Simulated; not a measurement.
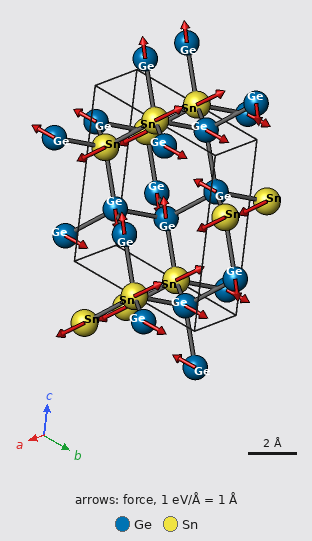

Starting geometry of a crystal of SnGe₂ (set up in C2/m) with the computed forces as red arrows. A ball-and-stick model of the cell of the calculation, seen slightly off an axis.

Case: 2 of 6 Ge sites taken by Sn, cell and atoms relaxed.

Level of theory: DFT PBE, scalar-relativistic, plane waves, PAW.

Input
```yaml
crystal:
  lattice:
    - [0.0, 3.0296273221, -3.0296273221]
    - [-6.0592546442, 0.0, 0.0]
    - [3.0296273221, 3.0296273221, 6.0592546442]
  atoms:
    - { symbol: Ge, position: [0.3333333333, 0.8333333333, 0.6666666667] }
    - { symbol: Sn, position: [1.0, 0.5, 1.0] }
    - { symbol: Ge, position: [0.6666666667, 0.1666666667, 0.3333333333] }
    - { symbol: Ge, position: [0.5, 0.75, 0.0] }
    - { symbol: Ge, position: [0.1666666667, 0.4166666667, 0.3333333333] }
    - { symbol: Sn, position: [0.8333333333, 0.0833333333, 0.6666666667] }
basis:
  ecutwfc: 420
kpoints:
  mp_grid: { grid: [8, 8, 8] }
hamiltonian:
  xc: pbe
scf:
  occupations: { method: gaussian, width: 0.1 }
output:
  forces: true
  stress: true
  eigenvalues: true
relax:
  adjacent_minimum: "off"
  f_tol: 0.015
  max_steps: 60
  cell: { stress_tol: 0.15 }
```

Command:
```bash
dft run input.yaml --threads 1 --pin off --max-ram 2560MiB --backend cpu --events-out ev --progress --plain --runs-dir out
```

### Is this structure relaxed? If not, where do the atoms go?

It isn't relaxed: the largest force vector, on Sn atoms, is 1.49 eV/Å. The atoms end up moving mostly along the starting forces (cosine between the two patterns 0.98). The largest moves relative to the cell, 0.14 Å, are those of Ge1 and Ge4. Ge1 goes roughly along −b. By element the largest moves are Ge 0.14 Å, Sn 0.13 Å. Cell: a 4.285 → 4.288 Å (+0.1 %), b 6.059 → 6.079 Å (+0.3 %), c 7.421 → 7.424 Å (0.0 %), α 114.1° → 114.5°. Volume +0.1 %. Some distances before and after: Sn2–Sn6 2.624 → 2.865 Å, Ge1–Ge4 2.624 → 2.503 Å, Ge3–Ge5 2.624 → 2.556 Å, Ge3–Sn6 2.624 → 2.690 Å. Among the angles between lasting bonds that change: Ge1–Ge4–Ge3 109.5° → 114.8°, Ge5–Ge3–Ge5 109.5° → 114.0°, Ge1–Sn6–Ge3 109.5° → 113.3°. The space group stays C2/m (No. 12). Over 4 accepted moves (5 points after the start) the energy falls by 0.419 eV per cell of the calculation. Largest force component: 1.2 eV/Å at the start, 0.014 eV/Å at the end. The pressure goes from 1.12 to 0.05 GPa. At 1 point the geometry stayed and the basis and grid were re-selected for the new cell (energy shift of less than 0.05 meV per cell of the calculation at most each time). Cost: 4.1 min on 1 thread of Intel(R) Xeon(R) 6975P-C (Granite Rapids) (shared host), peak memory 1.1 GiB.
